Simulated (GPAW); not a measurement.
# Ti3Al (P-6m2) in GPAW: settings compared

One crystal, Ti3Al, is run at these levels: PBEsol, LDA; tasks: band structure.

Program: GPAW 26.7.0. These are calculated values, not measurements. Logs are shortened: lines on timing, memory, paths and dates and some standing lists are left out, and cuts for length are marked. The log counts tension as positive stress, the text compression.

### 1 The structure

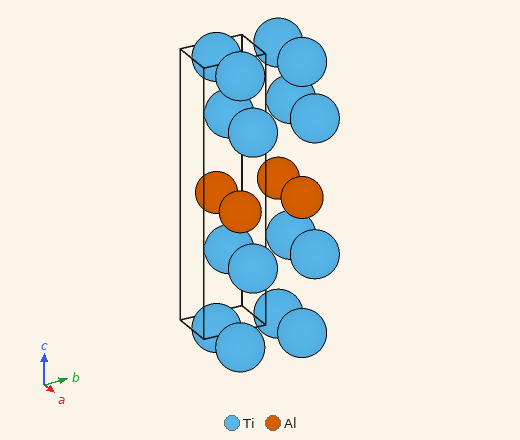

The structure, seen slightly off an axis (titanium blue, aluminium orange).

The cell comes from a database or a generator and needn't be the stable form of this composition.

### 2 Band structure, PBEsol

run.py

```python
from ase import Atoms
from ase.dft.bandgap import bandgap
from ase.io import write
from ase.units import GPa
from gpaw import GPAW, PW, setup_paths

setup_paths.insert(0, '.')

atoms = Atoms(['Ti', 'Ti', 'Ti', 'Al'],
              cell=[[2.9275422229, 0.0, 0.0],
                    [-1.4637711114, 2.5353259357, 0.0],
                    [0.0, 0.0, 9.226362]],
              scaled_positions=[[0.3333333333, 0.6666666667, 0.249406],
                                [0.3333333333, 0.6666666667, 0.750594],
                                [0.6666666667, 0.3333333333, 0.0],
                                [0.6666666667, 0.3333333333, 0.5]],
              pbc=True)

calc = GPAW(mode=PW(600),
            xc='PBEsol',
            kpts={'size': (8, 8, 3), 'gamma': True},
            occupations={'name': 'fermi-dirac', 'width': 0.05},
            nbands=37,
            convergence={'density': 1e-05, 'energy': 1e-05},
            maxiter=150,
            txt='gpaw.txt')
atoms.calc = calc
energy = atoms.get_potential_energy()
forces = atoms.get_forces()
stress = atoms.get_stress()
calc.write('gs.gpw')
write('result.traj', atoms)
print(f'Energy: {energy:.6f} eV')
print('Forces (eV/A):')
print(forces.round(4))
print('Stress (GPa):', (stress / GPa).round(3))
print('Fermi level:', round(calc.get_fermi_level(), 4), 'eV')
print(f'Gap: {bandgap(calc)[0]:.4f} eV, direct: {bandgap(calc, direct=True)[0]:.4f} eV')

path = atoms.cell.bandpath('GMKGALHA,LM,KH', npoints=60, eps=1e-4)
bs_calc = calc.fixed_density(kpts=path, symmetry='off', nbands=54,
                             convergence={'bands': 'CBM+6.0', 'eigenstates': 1e-6}, txt='bands.txt')
bs = bs_calc.band_structure()
bs.write('bs.json')
print(f'Gap on the path: {bandgap(bs_calc)[0]:.4f} eV')
```

Potentials or basis: PAW data sets generated in the run's folder for this functional, pw.

Command:

```
> gpaw-setup -f PBEsol Al Ti
> OMP_NUM_THREADS=1 python run.py
```

gpaw.txt:

```text
__  _  _
 | _ |_)|_||  |
 |__||  | ||/\| - 26.7.0

Input parameters:
  mode=PW(ecut=600.0),
  convergence={'density': 1e-05, 'energy': 1e-05},
  kpts=MonkhorstPack(size=(8, 8, 3), gamma=True),
  maxiter=150,
  nbands=37,
  occupations=Occupations(name='fermi-dirac', width=0.05),
  xc=XC(name='PBEsol')

Diagonalizing LCAO Hamiltonian
Converting LCAO to pw mode

        Ti

          Al

        Ti

          Ti

Atoms  # Å, Bohr magnetons
|   | symbol |         x |        y |        z |    initial magnetic moments |
|---|--------|-----------|----------|----------|-----------------------------|
| 0 |     Ti | -0.000000 | 1.690217 | 2.301110 | ( 0.0000,  0.0000,  0.0000) |
| 1 |     Ti | -0.000000 | 1.690217 | 6.925252 | ( 0.0000,  0.0000,  0.0000) |
| 2 |     Ti |  1.463771 | 0.845109 | 0.000000 | ( 0.0000,  0.0000,  0.0000) |
| 3 |     Al |  1.463771 | 0.845109 | 4.613181 | ( 0.0000,  0.0000,  0.0000) |

Unit cell  # Å
| periodic |         x |        y |        z |  lengths |     angles |
|----------|-----------|----------|----------|----------|------------|
|      yes |  2.927542 | 0.000000 | 0.000000 | 2.927542 |  90.000000 |
|      yes | -1.463771 | 2.535326 | 0.000000 | 2.927542 |  90.000000 |
|      yes |  0.000000 | 0.000000 | 9.226362 | 9.226362 | 120.000000 |

Number of symmetries: 12
Symmetry operations  # r_c * U_cc + t_c -> r_c
|    | kind |            matrix            |
|----|------|------------------------------|
|  0 |  σ   |  1, 1, 0,  0,-1, 0,  0, 0, 1 |
|  1 |  C2  |  1, 1, 0,  0,-1, 0,  0, 0,-1 |
|  2 |  E   |  1, 0, 0,  0, 1, 0,  0, 0, 1 |
|  3 |  σ   |  1, 0, 0,  0, 1, 0,  0, 0,-1 |
|  4 |  C3  |  0, 1, 0, -1,-1, 0,  0, 0, 1 |
|  5 |  S3  |  0, 1, 0, -1,-1, 0,  0, 0,-1 |
|  6 |  σ   |  0,-1, 0, -1, 0, 0,  0, 0, 1 |
|  7 |  C2  |  0,-1, 0, -1, 0, 0,  0, 0,-1 |
|  8 |  σ   | -1, 0, 0,  1, 1, 0,  0, 0, 1 |
|  9 |  C2  | -1, 0, 0,  1, 1, 0,  0, 0,-1 |
| 10 |  C3  | -1,-1, 0,  1, 0, 0,  0, 0, 1 |
| 11 |  S3  | -1,-1, 0,  1, 0, 0,  0, 0,-1 |

BZ-sampling:
  Number of BZ points: 192
  Number of IBZ points: 20

  Monkhorst-Pack size: [8, 8, 3]
  Monkhorst-Pack shift: [0.0625, 0.0625, 0.0]

K-points  # in reciprocal-cell coordinates
|     |                                coordinates |     weight |
|-----|--------------------------------------------|------------|
|   0 | (  0.00000000,   0.00000000,   0.00000000) | 0.00520833 |
|   1 | (  0.00000000,   0.00000000,   0.33333333) | 0.01041667 |
|   2 | (  0.12500000,   0.00000000,   0.00000000) | 0.03125000 |
|   3 | (  0.12500000,   0.00000000,   0.33333333) | 0.06250000 |
|   4 | (  0.25000000,  -0.12500000,   0.00000000) | 0.03125000 |
|   5 | (  0.25000000,  -0.12500000,   0.33333333) | 0.06250000 |
|   6 | (  0.25000000,   0.00000000,   0.00000000) | 0.03125000 |
|   7 | (  0.25000000,   0.00000000,   0.33333333) | 0.06250000 |
|   8 | (  0.37500000,  -0.12500000,   0.00000000) | 0.06250000 |
|   9 | (  0.37500000,  -0.12500000,   0.33333333) | 0.12500000 |
| ... |                                            |            |
|  19 | (  0.50000000,   0.50000000,   0.33333333) | 0.03125000 |

Plane wave coefficients: 2302
Cutoff: 600.0 eV

Spin-components: 1 (collinear spins)
Bands:           37
Projectors:      23
Spin-degeneracy: 2
Datatype:        complex128

Parallelization:
  kpt:    1
  domain: 1
  band:   1

Density:
  Valence electrons: 39.0
  Components: 1
  Grid points: [18 18 54]
  Charge: 0.0  # |e|

Potential:
  Grid points: [18 18 54]

species:
  Ti:
    name:    Titanium
    Z:       22.0
    valence: 12
    core:    10
    charge:  0.0  # [|e|]
    compensation charges:
      type: gauss
      rc: 0.38  # [Å]
      lmax: 2
    cutoffs:
      filter: 2.23  # [Å]
      core: 1.02  # [Å]
    projectors
    | kind |    occ | energy [eV] | rcut [Å] |
    |------|--------|-------------|----------|
    |   3s |  2.000 |     -62.441 |    1.270 |
    |   4s |  2.000 |      -4.477 |    1.270 |
    |   3p |  6.000 |     -38.776 |    1.058 |
    |   4p |  0.000 |      -1.449 |    1.058 |
    |   3d |  2.000 |      -4.275 |    1.058 |
    |    d |        |      22.937 |    1.058 |

    Using partial waves for Ti as LCAO basis

  Al:
    name:    Aluminium
    Z:       13.0
    valence: 3
    core:    10
    charge:  0.0  # [|e|]
    compensation charges:
      type: gauss
      rc: 0.34  # [Å]
      lmax: 2
    cutoffs:
      filter: 1.91  # [Å]
      core: 2.36  # [Å]
    projectors
    | kind |    occ | energy [eV] | rcut [Å] |
    |------|--------|-------------|----------|
    |   3s |  2.000 |      -7.715 |    1.085 |
    |   3p |  1.000 |      -2.689 |    1.085 |
    |    s |        |      19.497 |    1.085 |
    |    p |        |      24.522 |    1.085 |
    |    d |        |       0.000 |    1.085 |

    Using partial waves for Al as LCAO basis

Reference energy: -76183.370670  # eV

eigensolver:
  PPCG
  Converge bands: occupied
  niter=2

density mixing:
  MSR1-Mixer
  Pratt-step length: 0.05
  Maximum mixing coefficient: 0.75
  Old densities: 10
  SVD Regularization: 0.005
  Good broyden scale: 1.0
  Trust region scale: 1.0
  Backstep threshold: 4.0
  History deletion threshold: 6.0
  Fourier metric: weight=20.0, sigma=0.015

occupation numbers:
  Fermi-Dirac:
    width: 0.0500  # eV

poisson solver:
  ecut: 4800.0  # eV

xc functional:
  name: PBEsol with 2 nearest neighbor stencil

convergence criteria:
- Maximum integral of absolute [dens]ity change: 1e-05 electrons / valence electron
- Maximum [total energy] change in last 3 cyles: 1e-05 eV / valence electron
- Maximum integral of absolute [eigenst]ate change: 4e-08 eV^2 / valence electron
maximum number of iterations: 150

SCF iterations
|iter     | |      energy | eigst |  dens |
|---------|-|-------------|-------|-------|
|iter:   1| |  -26.913464 | -0.08 |       |
|iter:   2| |  -26.755889 | -2.31 | -1.19 |
|iter:   3| |  -26.586670 | -0.73 | -1.22 |
|iter:   4| |  -33.300275 | -1.02 | -1.29 |
|iter:   5| |  -26.121836 | -1.44 | -0.64 |
|iter:   6| |  -26.091177 | -2.53 | -1.74 |
|iter:   7| |  -26.094139 | -2.79 | -2.06 |
|iter:   8| |  -26.090550 | -3.23 | -2.34 |
|iter:   9| |  -26.090236 | -4.76 | -2.83 |
|iter:  10| |  -26.090046 | -4.82 | -3.05 |
|iter:  11| |  -26.090040c| -5.96 | -3.57 |
|iter:  12| |  -26.090039c| -6.54 | -3.91 |
|iter:  13| |  -26.090040c| -7.36 | -4.52 |
|iter:  14| |  -26.090040c| -8.67c| -5.30c|

Converged in 14 steps
Energy contributions relative to reference atoms: (reference = -76183.370670)

Energy contributions:
  Kinetic:          19.124036
  Coulomb:         -17.652175
  Zero:              0.061781
  External:          0.000000
  Xc:              -27.604992
  Entropy:          -0.037379
  Spinorbit:         0.000000
  ----------------------------
  Free energy:     -26.108729
  Extrapolated:    -26.090040

dipole moment: (-0.531412, 0.306810, -29.465344)  # |e|*Ang

Fermi level: 7.808
Eigenvalues  # (at kpt = [0.000, 0.000, 0.000])
| band index |      eig [eV] | occ [0-2] |
|------------|---------------|-----------|
|          0 |       -48.636 |     2.000 |
|        ... |               |           |
|          9 |       -24.656 |     2.000 |
|         10 |       -24.616 |     2.000 |
|         11 |       -24.616 |     2.000 |
|         12 |        -0.597 |     2.000 |
|         13 |         2.768 |     2.000 |
|         14 |         3.022 |     2.000 |
[... 8 lines left out ...]
|         23 |         9.063 |     0.000 |
|         24 |         9.063 |     0.000 |
|        ... |               |           |
|         36 |        22.753 |     0.000 |

No gap
No difference between direct/indirect transitions

Forces  # eV/Ang
|       x |        y |        z |
|---------|----------|----------|
| 0.00000 |  0.00000 | -0.06661 |  # Ti   0
| 0.00000 |  0.00000 |  0.06661 |  # Ti   1
| 0.00000 | -0.00000 |  0.00000 |  # Ti   2
| 0.00000 |  0.00000 |  0.00000 |  # Al   3

Stress tensor  # eV/Ang^3
|         x |         y |        z |
|-----------|-----------|----------|
|  0.022625 | -0.000000 | 0.000000 |
| -0.000000 |  0.022625 | 0.000000 |
|  0.000000 |  0.000000 | 0.025438 |

# Writing to gs.gpw (mode='')
```

stdout:

```text
Energy: -26.090040 eV
Forces (eV/A):
[[ 0.      0.     -0.0666]
 [ 0.      0.      0.0666]
 [ 0.     -0.      0.    ]
 [ 0.      0.      0.    ]]
Stress (GPa): [ 3.625  3.625  4.076  0.     0.    -0.   ]
Fermi level: 7.8076 eV
Gap: 0.0000 eV, direct: 0.0000 eV
Gap on the path: 0.0000 eV
```

It took 1.7 min on 1 thread of AMD EPYC 7R43 (Zen 3), shared host; peak memory 0.38 GiB.

What came out:

```yaml
Free_energy: -26.1087 eV
Pressure: -3.8 GPa
Largest_force: 0.067 eV/Å
Band_gap_along_the_path: none (metal or under the smearing width)
```

Forces on the atoms (eV/Å):
```
Ti   0.000  0.000 -0.067
Ti   0.000  0.000  0.067
Ti   0.000  0.000  0.000
Al   0.000  0.000  0.000
```

Levels at the corners of the path, in eV from the Fermi level:
```tsv
point	band 18	band 19	band 20	band 21	band 22	band 23
Γ	0.49	0.76	0.86	0.86	0.94	0.94
M	-1.19	-0.62	-0.37	0.92	1.01	1.14
K	-1.13	-0.69	-0.54	-0.28	-0.07	0.17
Γ	0.49	0.76	0.86	0.86	0.94	0.94
A	0.45	0.80	0.86	0.86	0.94	0.94
L	-1.18	-0.90	-0.04	0.88	0.90	1.08
H	-1.15	-0.86	-0.64	-0.06	0.04	0.12
A	0.45	0.80	0.86	0.86	0.94	0.94
L	-1.18	-0.90	-0.04	0.88	0.90	1.08
M	-1.19	-0.62	-0.37	0.92	1.01	1.14
K	-1.13	-0.69	-0.54	-0.28	-0.07	0.17
H	-1.15	-0.86	-0.64	-0.06	0.04	0.12
```

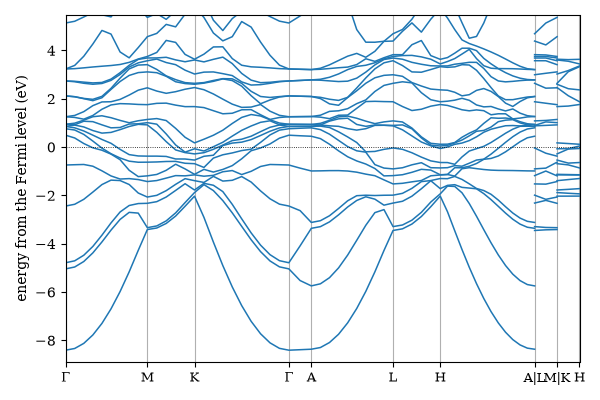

Bands along the path. Deeper bands lie below the picture.

### 3 Band structure, LDA

Edit run.py of step 2 so:

```diff
@@ -4,5 +4,3 @@
 from ase.units import GPa
-from gpaw import GPAW, PW, setup_paths
-
-setup_paths.insert(0, '.')
+from gpaw import GPAW, PW
 
@@ -19,3 +17,3 @@
 calc = GPAW(mode=PW(600),
-            xc='PBEsol',
+            xc='LDA',
             kpts={'size': (8, 8, 3), 'gamma': True},
```

Potentials or basis: the program's PAW data sets (release 1.2.1) made for this functional, pw.

Command:

```
> OMP_NUM_THREADS=1 python run.py
```

Run time: 97 s. Hardware: 1 thread of AMD EPYC 7R43 (Zen 3), shared host; peak memory 0.38 GiB.

Results (log left out):

- Free energy: -26.9900 eV
- Pressure: -7.4 GPa
- Largest force: 0.130 eV/Å
- Band gap along the path: none (metal or under the smearing width)

Forces on the atoms (eV/Å):
```
Ti   0.000  0.000 -0.130
Ti   0.000  0.000  0.130
Ti   0.000  0.000  0.000
Al   0.000  0.000  0.000
```

Stress tensor (GPa, compression positive):
```
-7.27  0.00  0.00
 0.00 -7.27  0.00
 0.00  0.00 -7.79
```

Levels at the corners of the path, in eV from the Fermi level:
| point | band 17 | band 18 | band 19 | band 20 | band 21 | band 22 |
| --- | --- | --- | --- | --- | --- | --- |
| Γ | -0.71 | 0.53 | 0.74 | 0.83 | 0.83 | 0.91 |
| M | -1.42 | -1.19 | -0.61 | -0.34 | 0.89 | 1.03 |
| K | -1.12 | -1.11 | -0.68 | -0.55 | -0.25 | -0.06 |
| Γ | -0.71 | 0.53 | 0.74 | 0.83 | 0.83 | 0.91 |
| A | -0.97 | 0.47 | 0.78 | 0.83 | 0.83 | 0.91 |
| L | -1.51 | -1.18 | -0.90 | 0.03 | 0.85 | 0.91 |
| H | -1.13 | -1.12 | -0.84 | -0.65 | -0.05 | 0.04 |
| A | -0.97 | 0.47 | 0.78 | 0.83 | 0.83 | 0.91 |
| L | -1.51 | -1.18 | -0.90 | 0.03 | 0.85 | 0.91 |
| M | -1.42 | -1.19 | -0.61 | -0.34 | 0.89 | 1.03 |
| K | -1.12 | -1.11 | -0.68 | -0.55 | -0.25 | -0.06 |
| H | -1.13 | -1.12 | -0.84 | -0.65 | -0.05 | 0.04 |

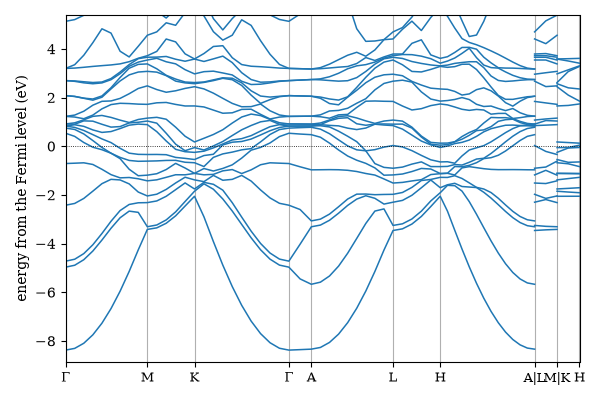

Bands along the path. Deeper bands lie below the picture.
